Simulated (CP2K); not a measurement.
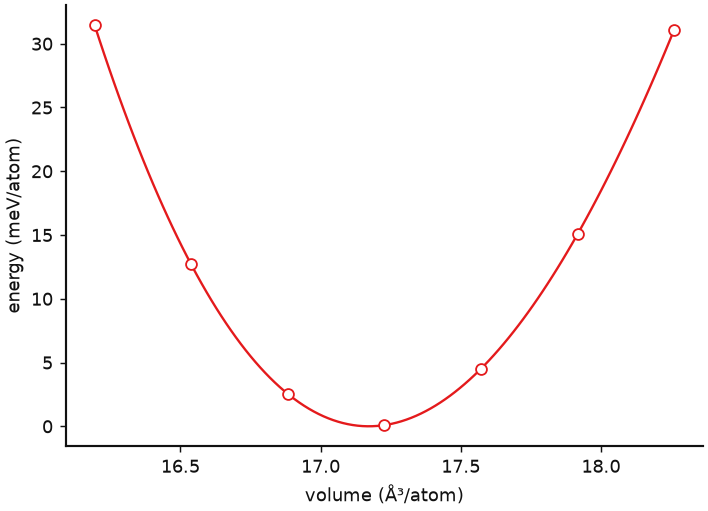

The figure shows the energy against volume.

Method: DFT in Gaussian orbitals with a plane-wave density, no spin polarisation; energies at scaled volumes of the given cell, shape and fractions fixed, counted from the fit's minimum, third-order Birch-Murnaghan fit (CP2K 2026.2). Level: r2SCAN.

Question: For which of these solids was it computed?
A. MgSe, Fm-3m (No. 225)
B. TiAu, Pm-3m (No. 221)
C. GaN, F-43m (No. 216)

Answer: B, TiAu: energy from 0.09 meV/atom to 31.46 meV/atom, V0 17.17 Å³/atom, B0 162 GPa. The others give: GaN, energy from 0.04 meV/atom to 29.87 meV/atom, V0 11.47 Å³/atom, B0 194 GPa; MgSe, energy from 0.18 meV/atom to 34.42 meV/atom, V0 20.79 Å³/atom, B0 64.1 GPa.

For TiAu, limits of the calculation: spin-orbit coupling left out, heavy elements.

Time and hardware: 3 timed runs behind this (r2SCAN equation of state; inputs of 2 atoms) took 3.9 to 45 min of wall time each, on one thread of AMD EPYC 7571 or Intel Xeon 6975P-C (Granite Rapids). The hosts were shared, so the times are rough.
